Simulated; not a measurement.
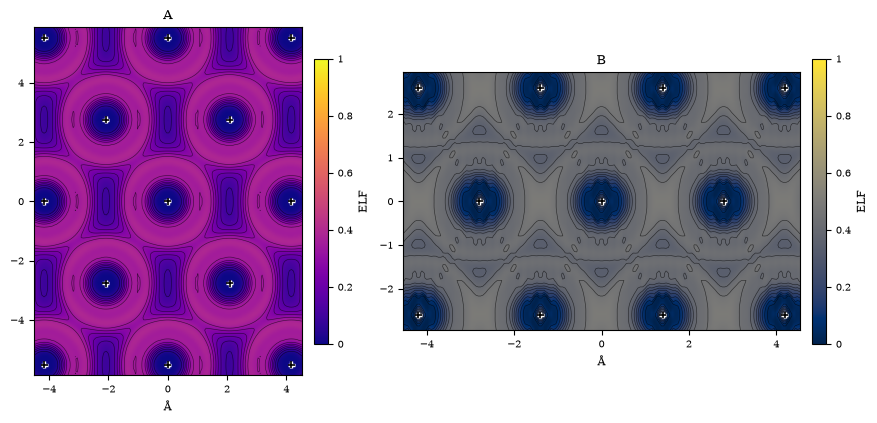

The ELF of 2 systems, each on a plane through atoms (crosses mark nuclei in the plane).

The calculation used Kohn-Sham DFT of a periodic cell, B3LYP, built-in PAW.

System 1: Sn, the (011) plane of the conventional cell. Space group I4/mmm; a cell that goes back to a database of computed crystals (as listed there, or changed since), not necessarily the ambient phase.

System 2: Ge, the (001) plane of the conventional cell. Space group Cmmm; a cell that goes back to a database of computed crystals (as listed there, or changed since), not necessarily the ambient phase; computed pressure about 5 GPa in this cell.

Match each panel to its system.

Answer. Panel A is system 1, Sn: the plane holds Sn. Sn–Sn (3.46 Å): the ELF is about 0.30 at the midpoint. Panel B is system 2, Ge: the plane holds Ge. Ge–Ge (2.79 Å): the ELF is about 0.50 at the midpoint.

Wall-clock times: B3LYP single point, 15 s; B3LYP cell relaxation, 86 s. They ran on one NVIDIA H100 GPU, with 2 threads of AMD EPYC 7R13 (Zen 3). The times give a sense of scale, and aren't a controlled comparison. The hosts were shared, and the program was a development build.
